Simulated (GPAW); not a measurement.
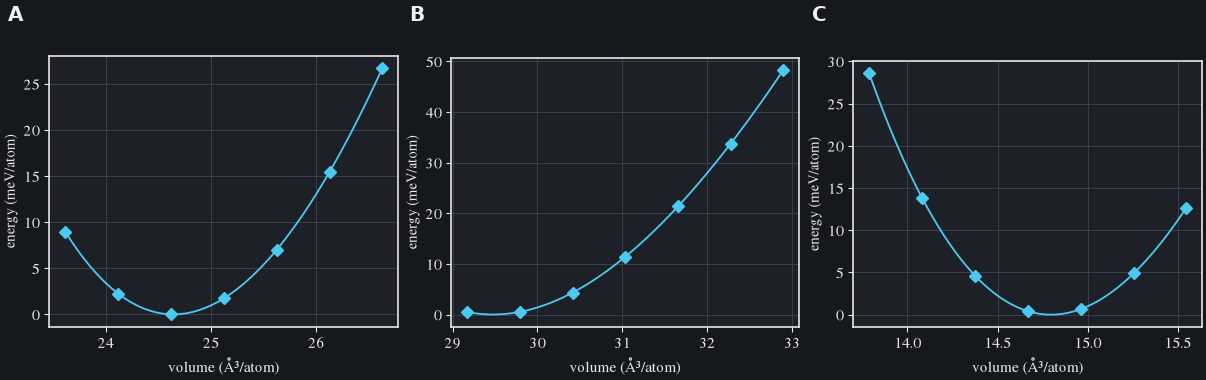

Each panel shows the energy against volume for one of these solids: CdS, P6_3mc (No. 186); Pb, Im-3m (No. 229); Si, P6/mmm (No. 191).

Calculation (GPAW 26.7.0): PAW DFT in plane waves, on a grid or in atomic orbitals, no spin polarisation; energies at scaled volumes of the given cell, shape and fractions fixed, counted from the fit's minimum, third-order Birch-Murnaghan fit. Level: PBEsol.

### Match the panels to the solids.

A is CdS (energy from 0.00 meV/atom to 26.72 meV/atom, V0 24.64 Å³/atom, B0 61.8 GPa); B is Pb (energy from 0.49 meV/atom to 48.31 meV/atom, V0 29.48 Å³/atom, B0 49.7 GPa); C is Si (energy from 0.41 meV/atom to 28.57 meV/atom, V0 14.8 Å³/atom, B0 117 GPa).

For CdS, limits of the calculation: the atomic fractions, and in a volume scan the shape, are frozen while scaling, which makes layered, chain and framework solids too stiff.

For Pb, limits of the calculation: spin-orbit coupling left out, heavy elements.

For Si, limits of the calculation: the atomic fractions, and in a volume scan the shape, are frozen while scaling, which makes layered, chain and framework solids too stiff.

Cost: 3 timed runs behind this (PBEsol equation of state) needed 52 to 84 s of wall time each, on 1 to 4 threads or MPI ranks of Arm Neoverse V1 or Arm Neoverse V2. The hosts were shared with other jobs.
